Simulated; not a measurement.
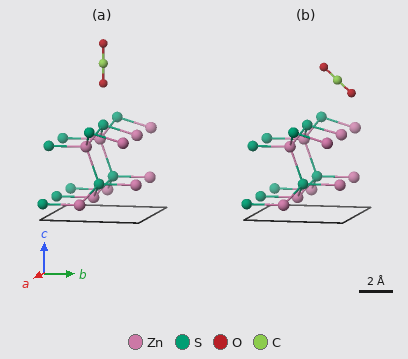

The structure of a slab of composition Zn8CS8O2 (cut from the P6_3mc phase) before (left) and after (right) a constrained relaxation, at one scale.

The picture is a ball-and-stick view of the cell of the calculation, outlined in the plane, without the vacuum (origin shifted), seen slightly off an axis.

Case: 1 CO2 a cell, donor, over a top S site. The slab is the (1 0 0) face of ZnS with CO2 on it. 8 atoms are held fixed.

Method: DFT PBE+D3(BJ), scalar-relativistic, plane waves, PAW. (plane-wave cutoff 420 eV; k-point mesh 2 × 3 × 1; occupations gaussian; smearing width 0.05 eV; no spin polarisation; dipole correction; atoms relaxed in a fixed cell; force threshold 0.04 eV/Å; at most 100 steps)

> Describe what moved and what it gained.

The largest move is that of an O atom, 2.84 Å at 80° to the normal (−c side). By element the largest moves are O 2.84 Å, C 2.14 Å, Zn 0.06 Å, S 0.01 Å. The cell doesn't change. Near-neighbour distances that change, for instance: C–O 1.237 → 1.166 Å, S–Zn 2.210 → 2.221 Å, S–Zn 2.355 → 2.349 Å, S–Zn 2.383 → 2.378 Å. After 32 accepted moves (35 points after the start) the energy has fallen by 0.888 eV per cell of the calculation. Largest force component left free by the constraints: 6.1 eV/Å at the start, 0.037 eV/Å at the end. The line search rejected the trial steps at points 11, 15 of the run, counted from 0. 1 step only repeated the SCF at the same geometry.

Limits of the set-up: the periodic images lie only 6.2 Å apart, so the values are limited by the cell's size.

Timing: the PBE+D3(BJ) relaxation behind this (19 atoms in its input) took 5.1 min (wall time) on 4 threads of Intel Xeon 6975P-C (Granite Rapids), with a peak memory of 2.3 GiB. Command: `dft run input.yaml --threads 4 --pin off --max-ram 10240MiB --backend cpu --events-out ev --progress --plain --runs-dir out`. The host was shared, so the time is rough. The program was a development build.
